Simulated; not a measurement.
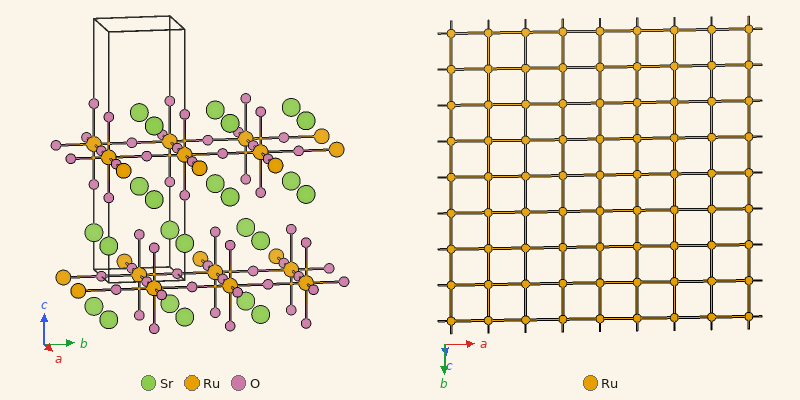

Left: the structure. Right: its underlying net. Nodes are coloured by element. One layer is drawn. Short stubs are edges that leave the cut-out.

Sr₂RuO₄ (space group I4/mmm, No. 139): the input geometry of an electronic-structure calculation (not necessarily at equilibrium).

Bonds are taken as O–Ru below 2.3 Å; Sr is left out of the net, as the electropositive filling of the structure; no other contact counts. The graph is simplified in the usual way: terminal and isolated atoms are pruned, two-connected atoms become edges.

The result is a uninodal 4-connected, two-periodic (layers) net: Ru is a 4-connected node. O(4c) becomes part of the edges. O(4e) drops out. It is the sql net, known from the square lattice. The layers lie parallel to (001).

```
node  links  point symbol  coordination sequence
  Ru      4         4⁴·6²        4 8 12 16 20 24
```

The calculation behind this (7 atoms in its input) took 37 s of wall time on 2 threads of Arm Neoverse V1, with a peak memory of 0.72 GiB. The host was shared, and the program was a development build.
